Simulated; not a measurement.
The calculation's input:

```
crystal:
  lattice:
    - [1.9430151755, 1.1218003346, 6.4308101003]
    - [-1.9430151755, 1.1218003346, 6.4308101003]
    - [0.0, -2.2436006692, 6.4308101003]
  atoms:
    - { symbol: Ga, position: [0.435372, 0.435372, 0.435372] }
    - { symbol: Ga, position: [0.564628, 0.564628, 0.564628] }
    - { symbol: P, position: [0.057389, 0.057389, 0.057389] }
    - { symbol: P, position: [0.942611, 0.942611, 0.942611] }
basis:
  ecutwfc: 420
kpoints:
  mp_grid: { grid: [12, 12, 12] }
hamiltonian:
  xc: lda
scf:
  occupations: { method: gaussian, width: 0.05 }
output:
  forces: true
  stress: true
  eigenvalues: true
  write_density: true
  write_potential: true
  elf: true
  volumetric_format: npy
```

Run with:

```sh
dft run input.yaml --threads 1 --pin off --max-ram 2560MiB --backend cpu --events-out ev --progress --plain --runs-dir out
```

Below, planes, directions and counts refer to the conventional cell (a = 3.89 Å, b = 3.89 Å, c = 19.29 Å, α = 90.00°, β = 90.00°, γ = 120.00°).

Space group R-3m; a cell that goes back to a database of computed crystals (as listed there, or changed since), not necessarily the ambient phase; computed pressure about −5 GPa in this cell.

All numbers below come from DFT LDA, scalar-relativistic, plane waves, PAW.

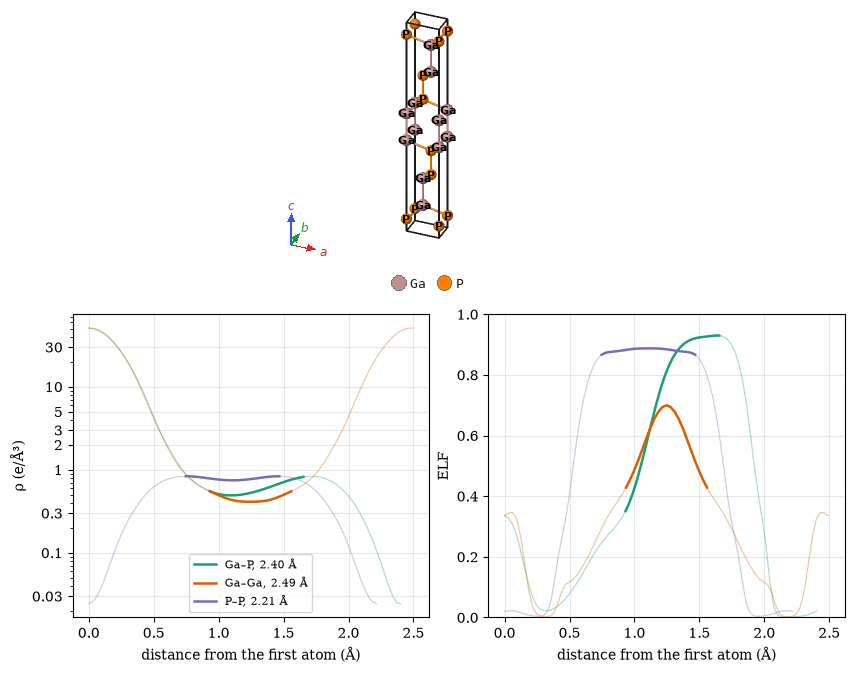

GaP. Valence charge density (pseudo) and electron localisation function along straight lines between neighbouring atoms. Thin, pale parts lie inside the atomic spheres. The structure is drawn too.

The density is the valence pseudo-density of a PAW calculation; it isn't the true density close to the nuclei.

> What can be read from the curves?

Ga–P (2.40 Å): ρ at the midpoint is about 0.51 e/Å³; the ELF peaks at about 0.95 in the valence shell of P, 0.8 Å from its nucleus, and is about 0.75 at the midpoint.
Ga–Ga (2.49 Å): the density is about 0.41 e/Å³ at the midpoint; the ELF peaks at about 0.70 between the atoms.
P–P (2.21 Å): ρ at the midpoint is about 0.75 e/Å³; the ELF peaks at about 0.90 between the atoms, as expected for a shared electron pair.

Run time: the LDA single point behind this (4 atoms in its input) needed 32 s (wall time) on one thread of Intel Xeon at 2.7 GHz, with a peak memory of 0.53 GiB. The host was shared, so the time is rough. The program was a development build.
